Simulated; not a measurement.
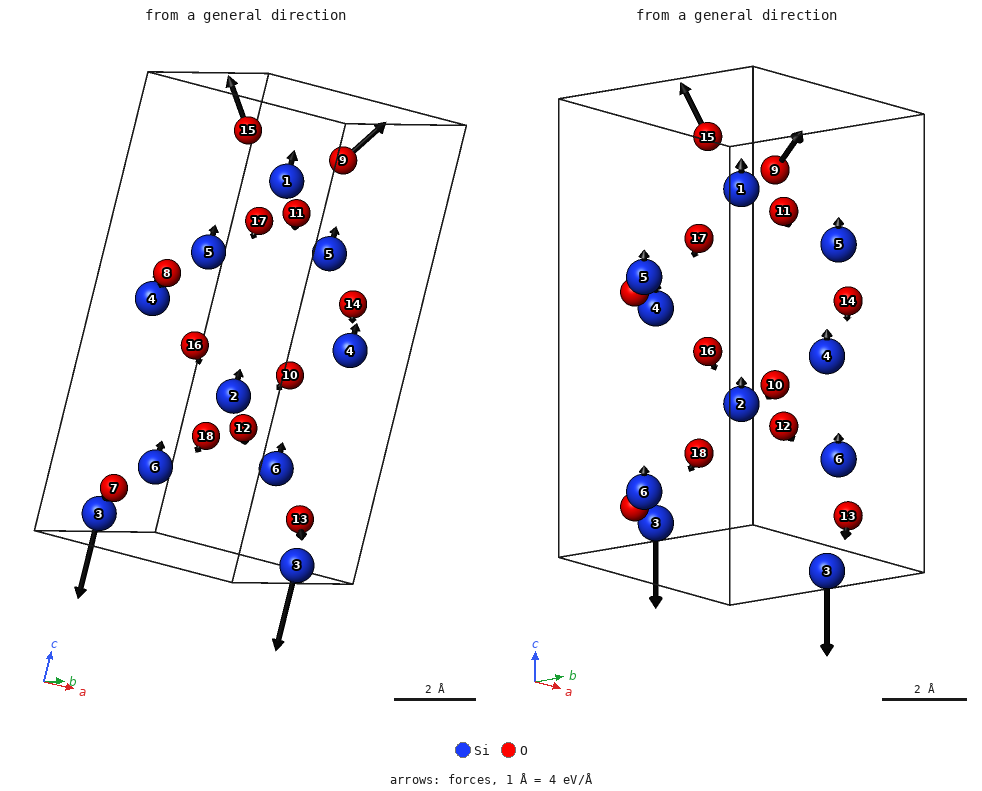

Drawn in the spheres-only manner and seen from two general directions. The simulation cell is drawn as a box. The arrows are the computed forces on the atoms.

System: SiO2. Run with an electronic-structure code, DFT PBE, scalar-relativistic, plane waves, PAW and these settings: a cutoff energy of 420 eV, a 5×5×2 mesh of k-points, Gaussian smearing of 0.05 eV, no spin polarisation.

> Are the atoms in equilibrium?

No. The atoms still feel forces of up to about 7.3 eV/Å, far above a usual threshold of 0.01 to 0.03 eV/Å.

> Which atom carries the strongest force?

Si3, about 7.3 eV/Å.

It goes back to a structure listed in the Materials Project. The cell was then strained or its atoms displaced on purpose. It went into a calculation with the program.

The PBE single point behind this (18 atoms in its input) took 16 s of wall time on 2 threads of AMD EPYC 7B13 (Zen 3), with a peak memory of 0.73 GiB. The host was shared, so the time is rough. The program was a development build.
